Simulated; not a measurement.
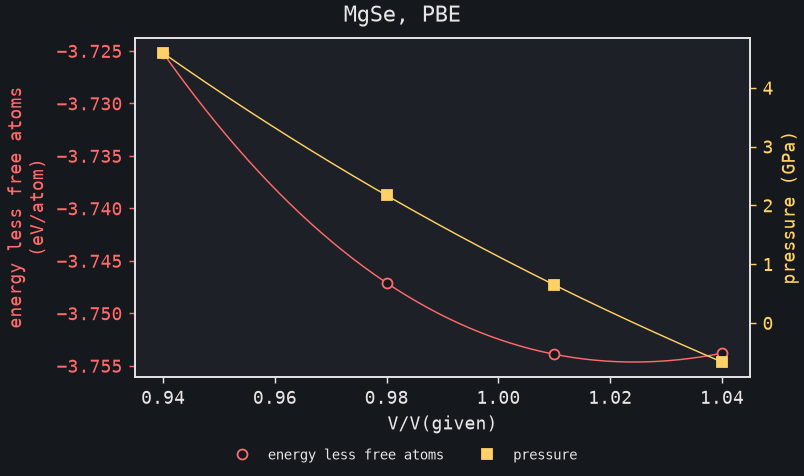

The picture above shows the energy less free atoms and pressure against V/V(given) for MgSe, space group P6_3mc (No. 186).

Cell as given: a = 4.221 Å, b = 4.221 Å, c = 6.817 Å, α = 90.00°, β = 90.00°, γ = 120.00°; 4 atoms.

Calculation: periodic Kohn-Sham DFT of a crystal at fixed atoms, scaled to the stated factor times the given cell; pressure positive in compression, energy less spherical unpolarised free atoms. Level: PBE.

method all-electron LAPW; relativity scalar; k mesh 7×7×4; occupations Fermi–Dirac; smearing width 0.01 eV; basis error target 0.5 (meV/atom); nucleus Gaussian.

V(given) is 26.30 Å³/atom.

Tabulate the plotted points.

| V/V(given) | energy less free atoms (eV/atom) | pressure (GPa) |
| --- | --- | --- |
| 0.94 | −3.7252 | 4.591 |
| 0.98 | −3.7471 | 2.169 |
| 1.01 | −3.7539 | 0.647 |
| 1.04 | −3.7538 | −0.665 |

Note: the atomic fractions, and in a volume scan the shape, are frozen while scaling, which makes layered, chain and framework solids too stiff.

Cost: 4 timed runs behind this (inputs of 4 atoms) took 46 to 48 s of wall time each, on one thread of Arm Neoverse V2. Launch command: `dft run input.yaml --threads 1 --pin off --max-ram 6144MiB --backend cpu --events-out ev --progress --plain --runs-dir out`. The hosts were shared, and the program was a development build.
